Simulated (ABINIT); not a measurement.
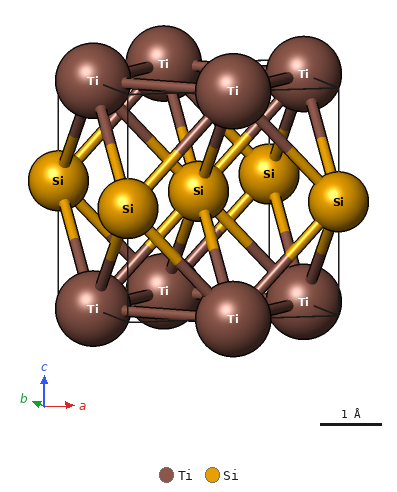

Fig. 1: The structure as given in the input (ball-and-stick view of the cell 2 times as large as that of the calculation, set on its symmetry axes, seen slightly off an axis). An atom can appear more than once, as a periodic image.

# Geometry relaxation of TiSi (part 1 of 4)

- system: TiSi (Cmmm, 2 atoms in the cell)
- method: Kohn-Sham DFT of a periodic cell, PBE with D3, JTH PAW PBE v2.0, no spin polarisation (ABINIT 10.8.3)

The structure derives from a Materials Project entry.

## The program's output
```
.Version 10.8.3 of ABINIT
 Symmetries : space group Cm m m (# 65); Bravais oC (1-face-center ortho.)
================================================================================
 Values of the parameters that define the memory need of the present run
     intxc =       0    ionmov =       2      iscf =      17    lmnmax =      18
     lnmax =       6     mgfft =      30  mpssoang =       3    mqgrid =    3001
     natom =       2  nloc_mem =       2    nspden =       1   nspinor =       1
    nsppol =       1      nsym =       8    n1xccc =       1    ntypat =       2
    occopt =       3   xclevel =       2
       mpw =         711          nfft =       12000          nkpt =         124
 PAW method is used; the additional fine FFT grid is defined by:
   mgfftf=        40    nfftf =     36000
================================================================================
================================================================================

--------------------------------------------------------------------------------
------------- Echo of variables that govern the present computation ------------
--------------------------------------------------------------------------------
 -outvars: echo values of preprocessed input variables --------
            acell      5.2719071069E+00  5.2719071069E+00  7.1883934610E+00 Bohr
              amu      4.78800000E+01  2.80855000E+01
          chkprim           0
      chksymtnons           0
          dilatmx      1.08000000E+00
             ecut      1.50000000E+01 Hartree
           ecutsm      5.00000000E-01 Hartree
           enunit           2
           ionmov           2
                       outvar_i_n : Printing only first  50 k-points.
              ixc          11
                       outvar_i_n : Printing only first  50 k-points.
         kptrlatt       10    0    0      0   10    0      0    0    7
          kptrlen      5.03187542E+01
            natom           2
            nband          12
            ngfft          20      20      30
          ngfftdg          30      30      40
             nkpt         124
            nstep         100
             nsym           8
            ntime          60
           ntypat           2
                       prtocc : prtvol=0, do not print more k-points.
           occopt           3
          optcell           2
        pawecutdg      3.00000000E+01 Hartree
         pawxcdev           0
           prtden           0
        prtebands           0
           prteig           0
            prtwf           0
            rprim      6.5101280170E-01 -7.5906675070E-01  0.0000000000E+00
                       6.5101280170E-01  7.5906675070E-01  0.0000000000E+00
                       0.0000000000E+00  0.0000000000E+00  1.0000000000E+00
          spgroup          65
           tolmxf      1.00000000E-04
           tolsym      1.00000000E-06
           tolvrs      1.00000000E-09
           tsmear      1.83746611E-03 Hartree
            typat      1  2
           useylm           1
           vdw_xc           6
                       outvars : Printing only first  50 k-points.
           xangst      1.8161780001E+00  0.0000000000E+00  0.0000000000E+00
                       0.0000000000E+00  0.0000000000E+00  1.9019670000E+00
            xcart      3.4320790160E+00  0.0000000000E+00  0.0000000000E+00
                       0.0000000000E+00  0.0000000000E+00  3.5941967305E+00
             xred      5.0000000000E-01  5.0000000000E-01  0.0000000000E+00
                       0.0000000000E+00  0.0000000000E+00  5.0000000000E-01
            znucl       22.00000   14.00000

================================================================================

 chkinp: Checking input parameters for consistency.

================================================================================
== DATASET  1 ==================================================================

--- !DatasetInfo
iteration_state: {dtset: 1, }
dimensions: {natom: 2, nkpt: 124, mband: 12, nsppol: 1, nspinor: 1, nspden: 1, mpw: 711, }
cutoff_energies: {ecut:  15.0, pawecutdg:  30.0, }
electrons: {nelect:   1.60000000E+01, charge:   0.00000000E+00, occopt:   3.00000000E+00, tsmear:   1.83746611E-03, }
meta: {optdriver: 0, ionmov: 2, optcell: 2, iscf: 17, paral_kgb: 0, }
...

 Exchange-correlation functional for the present dataset will be:
  GGA: Perdew-Burke-Ernzerhof functional - ixc=11
  J.P.Perdew, K.Burke, M.Ernzerhof, PRL 77, 3865 (1996)

 Real(R)+Recip(G) space primitive vectors, cartesian coordinates (Bohr,Bohr^-1):
 R(1)=  3.4320790 -4.0017294  0.0000000  G(1)=  0.1456843 -0.1249460  0.0000000
 R(2)=  3.4320790  4.0017294  0.0000000  G(2)=  0.1456843  0.1249460  0.0000000
 R(3)=  0.0000000  0.0000000  7.1883935  G(3)=  0.0000000  0.0000000  0.1391131
 Unit cell volume ucvol=  1.9745441E+02 bohr^3
 Angles (23,13,12)=  9.00000000E+01  9.00000000E+01  9.87639873E+01 degrees

 Coarse grid specifications (used for wave-functions):

 getcut: wavevector=  0.0000  0.0000  0.0000  ngfft=  20  20  30
         ecut(hartree)=     17.496   => boxcut(ratio)=   2.01712

 Fine grid specifications (used for densities):

 getcut: wavevector=  0.0000  0.0000  0.0000  ngfft=  30  30  40
         ecut(hartree)=     34.992   => boxcut(ratio)=   2.08967

--- Pseudopotential description ------------------------------------------------
- pspini: atom type   1  psp file is ./Ti.GGA_PBE-JTH.xml
 Pseudopotential format is: paw10
 basis_size (lnmax)=  6 (lmn_size= 18), orbitals=   0   0   1   1   2   2
 Spheres core radius: rc_sph= 2.30802695
 Shapefunction is BESSEL type: shapef(r,l)=aa(1,l)*jl(q(1,l)*r)+aa(2,l)*jl(q(2,l)*r)
 Radius for shape functions =  2.01037111
 Compensation charge density is not taken into account in XC energy/potential

- pspini: atom type   2  psp file is ./Si.GGA_PBE-JTH.xml
 Pseudopotential format is: paw10
 basis_size (lnmax)=  4 (lmn_size=  8), orbitals=   0   0   1   1
 Spheres core radius: rc_sph= 1.90944987
 Shapefunction is BESSEL type: shapef(r,l)=aa(1,l)*jl(q(1,l)*r)+aa(2,l)*jl(q(2,l)*r)
 Radius for shape functions =  1.60149249
 Compensation charge density is not taken into account in XC energy/potential

   4.83644973E+02                                ecore*ucvol(ha*bohr**3)
--------------------------------------------------------------------------------

================================================================================

=== [ionmov= 2] Broyden-Fletcher-Goldfarb-Shanno method (forces)
================================================================================

--- Iteration: ( 1/60) Internal Cycle: (1/1)
--------------------------------------------------------------------------------

---SELF-CONSISTENT-FIELD CONVERGENCE--------------------------------------------

--- !BeginCycle
iteration_state: {dtset: 1, itime: 1, icycle: 1, }
solver: {iscf: 17, nstep: 100, nline: 4, wfoptalg: 10, }
tolerances: {tolvrs: 1.00E-09, }
...

     iter   Etot(hartree)      deltaE(h)  residm     nres2
 ETOT  1  -62.057756788188    -6.206E+01 1.987E+01 7.074E+00
 ETOT  2  -62.707422825757    -6.497E-01 1.685E-01 1.421E+00
 ETOT  3  -62.703458134719     3.965E-03 5.490E-02 3.381E-01
 ETOT  4  -62.703086427792     3.717E-04 1.898E-02 7.962E-02
 ETOT  5  -62.703131165890    -4.474E-05 8.309E-03 2.894E-03
 ETOT  6  -62.703339571652    -2.084E-04 2.793E-03 3.914E-04
 ETOT  7  -62.703421964236    -8.239E-05 2.311E-03 1.286E-04
 ETOT  8  -62.703457849541    -3.589E-05 3.415E-03 1.278E-05
 ETOT  9  -62.703476270986    -1.842E-05 1.081E-03 1.092E-05
 ETOT 10  -62.703486402847    -1.013E-05 1.122E-03 2.738E-06
 ETOT 11  -62.703492294456    -5.892E-06 5.769E-04 2.819E-06
 ETOT 12  -62.703495845856    -3.551E-06 4.854E-04 4.255E-07
 ETOT 13  -62.703498042700    -2.197E-06 4.124E-04 1.501E-06
 ETOT 14  -62.703499429771    -1.387E-06 1.917E-04 3.193E-07
 ETOT 15  -62.703500330576    -9.008E-07 3.658E-04 5.237E-07
 ETOT 16  -62.703500920511    -5.899E-07 9.932E-05 4.321E-08
 ETOT 17  -62.703501312871    -3.924E-07 3.354E-04 8.093E-07
 ETOT 18  -62.703501575768    -2.629E-07 7.890E-05 7.664E-08
 ETOT 19  -62.703501755715    -1.799E-07 2.957E-04 2.332E-07
 ETOT 20  -62.703501878760    -1.230E-07 5.656E-05 3.774E-08
 ETOT 21  -62.703501963742    -8.498E-08 2.440E-04 1.598E-07
 ETOT 22  -62.703502022746    -5.900E-08 3.923E-05 2.690E-08
 ETOT 23  -62.703502064175    -4.143E-08 1.887E-04 1.458E-07
 ETOT 24  -62.703502093098    -2.892E-08 2.751E-05 4.495E-08
 ETOT 25  -62.703502113733    -2.064E-08 1.389E-04 7.121E-08
 ETOT 26  -62.703502128399    -1.467E-08 1.917E-05 3.156E-08
 ETOT 27  -62.703502138865    -1.047E-08 9.803E-05 6.689E-08
 ETOT 28  -62.703502146337    -7.472E-09 1.628E-05 3.562E-08
 ETOT 29  -62.703502151723    -5.386E-09 6.705E-05 6.007E-08
 ETOT 30  -62.703502155628    -3.905E-09 1.629E-05 4.172E-08
 ETOT 31  -62.703502158458    -2.830E-09 4.484E-05 6.061E-08
 ETOT 32  -62.703502160508    -2.050E-09 1.212E-05 4.940E-08
 ETOT 33  -62.703502162010    -1.502E-09 2.963E-05 5.940E-08
 ETOT 34  -62.703502163112    -1.102E-09 1.023E-05 4.811E-08
 ETOT 35  -62.703502163957    -8.452E-10 2.160E-05 2.892E-08
 ETOT 36  -62.703502164539    -5.817E-10 1.096E-05 3.754E-08
 ETOT 37  -62.703502164955    -4.155E-10 2.136E-05 3.116E-08
 ETOT 38  -62.703502165237    -2.825E-10 1.172E-05 3.522E-08
 ETOT 39  -62.703502165475    -2.375E-10 2.102E-05 4.253E-08
 ETOT 40  -62.703502165654    -1.795E-10 1.251E-05 4.088E-08
 ETOT 41  -62.703502165787    -1.325E-10 2.066E-05 3.767E-08
 ETOT 42  -62.703502165876    -8.909E-11 1.337E-05 6.851E-08
 ETOT 43  -62.703502165974    -9.808E-11 2.026E-05 2.399E-08
 ETOT 44  -62.703502166043    -6.968E-11 1.417E-05 6.466E-11

 At SCF step   44       nres2   =  6.47E-11 < tolvrs=  1.00E-09 =>converged.

 Cartesian components of stress tensor (hartree/bohr^3)
  sigma(1 1)=  1.84982666E-04  sigma(3 2)=  0.00000000E+00
  sigma(2 2)=  1.76035806E-04  sigma(3 1)=  0.00000000E+00
  sigma(3 3)=  1.37097074E-04  sigma(2 1)=  0.00000000E+00

--- !ResultsGS
iteration_state: {dtset: 1, itime: 1, icycle: 1, }
comment   : Summary of ground state results
lattice_vectors:
- [  3.4320790,  -4.0017294,   0.0000000, ]
- [  3.4320790,   4.0017294,   0.0000000, ]
- [  0.0000000,   0.0000000,   7.1883935, ]
lattice_lengths: [   5.27191,    5.27191,    7.18839, ]
lattice_angles: [ 90.000,  90.000,  98.764, ] # degrees, (23, 13, 12)
lattice_volume:   1.9745441E+02
convergence: {deltae: -6.968E-11, res2:  6.466E-11, residm:  1.417E-05, diffor: null, }
etotal    :  -6.27035022E+01
entropy   :   0.00000000E+00
fermie    :   3.42847019E-01
cartesian_stress_tensor: # hartree/bohr^3
- [  1.84982666E-04,   0.00000000E+00,   0.00000000E+00, ]
- [  0.00000000E+00,   1.76035806E-04,   0.00000000E+00, ]
- [  0.00000000E+00,   0.00000000E+00,   1.37097074E-04, ]
pressure_GPa:  -4.8850E+00
xred      :
- [  5.0000E-01,   5.0000E-01,   0.0000E+00, Ti]
- [  0.0000E+00,   0.0000E+00,   5.0000E-01, Si]
cartesian_forces: # hartree/bohr
- [ -0.00000000E+00,  -0.00000000E+00,  -0.00000000E+00, ]
- [ -0.00000000E+00,  -0.00000000E+00,  -0.00000000E+00, ]
force_length_stats: {min:   0.00000000E+00, max:   0.00000000E+00, mean:   0.00000000E+00, }
...

 Integrated electronic density in atomic spheres:
 ------------------------------------------------
 Atom  Sphere_radius  Integrated_density
    1        2.30803         10.29268496
    2        1.90945          1.51338677

---OUTPUT-----------------------------------------------------------------------

 Cartesian coordinates (xcart) [bohr]
  3.43207901599411E+00  0.00000000000000E+00  0.00000000000000E+00
  0.00000000000000E+00  0.00000000000000E+00  3.59419673051445E+00
 Reduced coordinates (xred)
  5.00000000000000E-01  5.00000000000000E-01  0.00000000000000E+00
  0.00000000000000E+00  0.00000000000000E+00  5.00000000000000E-01
 Cartesian forces (fcart) [Ha/bohr]; max,rms= 0.00000E+00 0.00000E+00 (free atoms)
 -0.00000000000000E+00 -0.00000000000000E+00 -0.00000000000000E+00
 -0.00000000000000E+00 -0.00000000000000E+00 -0.00000000000000E+00
 Gradient of E wrt nuclear positions in reduced coordinates (gred)
 -0.00000000000000E+00  0.00000000000000E+00  0.00000000000000E+00
 -0.00000000000000E+00  0.00000000000000E+00  0.00000000000000E+00
 Scale of Primitive Cell (acell) [bohr]
  5.27190710694454E+00  5.27190710694454E+00  7.18839346102889E+00
 Real space primitive translations (rprimd) [bohr]
  3.43207901599411E+00 -4.00172939766063E+00  0.00000000000000E+00
  3.43207901599411E+00  4.00172939766063E+00  0.00000000000000E+00
  0.00000000000000E+00  0.00000000000000E+00  7.18839346102889E+00
 Unitary Cell Volume (ucvol) [Bohr^3]=  1.97454407254534E+02
 Angles (23,13,12)= [degrees]
  9.00000000000000E+01  9.00000000000000E+01  9.87639872529505E+01
 Lengths [Bohr]
  5.27190710693278E+00  5.27190710693278E+00  7.18839346102889E+00
 Stress tensor in cartesian coordinates (strten) [Ha/bohr^3]
  1.84982665965774E-04  0.00000000000000E+00  0.00000000000000E+00
  0.00000000000000E+00  1.76035805949082E-04  0.00000000000000E+00
  0.00000000000000E+00  0.00000000000000E+00  1.37097074295258E-04
 Total energy (etotal) [Ha]= -6.27035021660434E+01

--- Iteration: ( 2/60) Internal Cycle: (1/1)
--------------------------------------------------------------------------------

---SELF-CONSISTENT-FIELD CONVERGENCE--------------------------------------------

--- !BeginCycle
iteration_state: {dtset: 1, itime: 2, icycle: 1, }
solver: {iscf: 17, nstep: 100, nline: 4, wfoptalg: 10, }
tolerances: {tolvrs: 1.00E-09, }
...

     iter   Etot(hartree)      deltaE(h)  residm     nres2
 ETOT  1  -62.710682219685    -6.271E+01 3.481E+01 1.530E+00
 ETOT  2  -62.710777516026    -9.530E-05 1.093E+00 1.568E+00
 ETOT  3  -62.703801740288     6.976E-03 6.477E-01 2.491E-02
 ETOT  4  -62.703906795177    -1.051E-04 3.968E-02 6.459E-04
 ETOT  5  -62.703906670771     1.244E-07 7.060E-04 4.745E-05
 ETOT  6  -62.703906515486     1.553E-07 3.855E-06 3.049E-06
 ETOT  7  -62.703906544656    -2.917E-08 5.576E-06 6.226E-07
 ETOT  8  -62.703906555826    -1.117E-08 5.755E-07 9.093E-08
 ETOT  9  -62.703906563294    -7.468E-09 6.721E-07 1.712E-08
 ETOT 10  -62.703906566347    -3.053E-09 3.048E-07 2.123E-09
 ETOT 11  -62.703906567754    -1.407E-09 8.683E-07 3.186E-09
 ETOT 12  -62.703906568435    -6.806E-10 3.196E-07 1.114E-10

 At SCF step   12       nres2   =  1.11E-10 < tolvrs=  1.00E-09 =>converged.

 Cartesian components of stress tensor (hartree/bohr^3)
  sigma(1 1)=  1.16658240E-04  sigma(3 2)=  0.00000000E+00
  sigma(2 2)=  1.20643989E-04  sigma(3 1)=  0.00000000E+00
  sigma(3 3)=  6.56818497E-05  sigma(2 1)=  0.00000000E+00

--- !ResultsGS
iteration_state: {dtset: 1, itime: 2, icycle: 1, }
comment   : Summary of ground state results
lattice_vectors:
- [  3.4130328,  -3.9805960,   0.0000000, ]
- [  3.4130328,   3.9805960,   0.0000000, ]
- [  0.0000000,   0.0000000,   7.1588282, ]
lattice_lengths: [   5.24347,    5.24347,    7.15883, ]
lattice_angles: [ 90.000,  90.000,  98.779, ] # degrees, (23, 13, 12)
lattice_volume:   1.9451831E+02
convergence: {deltae: -6.806E-10, res2:  1.114E-10, residm:  3.196E-07, diffor: null, }
etotal    :  -6.27039066E+01
entropy   :   0.00000000E+00
fermie    :   3.49093017E-01
cartesian_stress_tensor: # hartree/bohr^3
- [  1.16658240E-04,   0.00000000E+00,   0.00000000E+00, ]
- [  0.00000000E+00,   1.20643989E-04,   0.00000000E+00, ]
- [  0.00000000E+00,   0.00000000E+00,   6.56818497E-05, ]
pressure_GPa:  -2.9714E+00
xred      :
- [  5.0000E-01,   5.0000E-01,   0.0000E+00, Ti]
- [  0.0000E+00,   0.0000E+00,   5.0000E-01, Si]
cartesian_forces: # hartree/bohr
- [ -0.00000000E+00,  -0.00000000E+00,  -0.00000000E+00, ]
- [ -0.00000000E+00,  -0.00000000E+00,  -0.00000000E+00, ]
force_length_stats: {min:   0.00000000E+00, max:   0.00000000E+00, mean:   0.00000000E+00, }
...

 Integrated electronic density in atomic spheres:
 ------------------------------------------------
 Atom  Sphere_radius  Integrated_density
    1        2.30803         10.29973342
    2        1.90945          1.52785230

---OUTPUT-----------------------------------------------------------------------

 Cartesian coordinates (xcart) [bohr]
  3.41303276220859E+00  0.00000000000000E+00  0.00000000000000E+00
  0.00000000000000E+00  0.00000000000000E+00  3.57941411482859E+00
 Reduced coordinates (xred)
  5.00000000000000E-01  5.00000000000000E-01  0.00000000000000E+00
  0.00000000000000E+00  0.00000000000000E+00  5.00000000000000E-01
 Cartesian forces (fcart) [Ha/bohr]; max,rms= 0.00000E+00 0.00000E+00 (free atoms)
 -0.00000000000000E+00 -0.00000000000000E+00 -0.00000000000000E+00
 -0.00000000000000E+00 -0.00000000000000E+00 -0.00000000000000E+00
 Gradient of E wrt nuclear positions in reduced coordinates (gred)
 -0.00000000000000E+00  0.00000000000000E+00  0.00000000000000E+00
 -0.00000000000000E+00  0.00000000000000E+00  0.00000000000000E+00
 Scale of Primitive Cell (acell) [bohr]
  5.24346611463518E+00  5.24346611463518E+00  7.15882822965719E+00
 Real space primitive translations (rprimd) [bohr]
  3.41303276220859E+00 -3.98059596786941E+00  0.00000000000000E+00
  3.41303276220859E+00  3.98059596786941E+00  0.00000000000000E+00
  0.00000000000000E+00  0.00000000000000E+00  7.15882822965719E+00
 Unitary Cell Volume (ucvol) [Bohr^3]=  1.94518312624984E+02
 Angles (23,13,12)= [degrees]
  9.00000000000000E+01  9.00000000000000E+01  9.87792686586987E+01
 Lengths [Bohr]
  5.24346611463519E+00  5.24346611463519E+00  7.15882822965719E+00
 Stress tensor in cartesian coordinates (strten) [Ha/bohr^3]
  1.16658239929629E-04  0.00000000000000E+00  0.00000000000000E+00
  0.00000000000000E+00  1.20643988715337E-04  0.00000000000000E+00
  0.00000000000000E+00  0.00000000000000E+00  6.56818497347007E-05
 Total energy (etotal) [Ha]= -6.27039065684348E+01

 Difference of energy with previous step (new-old):
           Absolute (Ha)=-4.04402E-04
           Relative     =-6.44942E-06

--- Iteration: ( 3/60) Internal Cycle: (1/1)
```

Cost: the PBE+D3 cell relaxation behind this (2 atoms in its input) took 4.3 min of wall time on one thread of Arm Neoverse V1. The command was `abinit run.abi > log 2>&1`. The host was shared with other jobs.
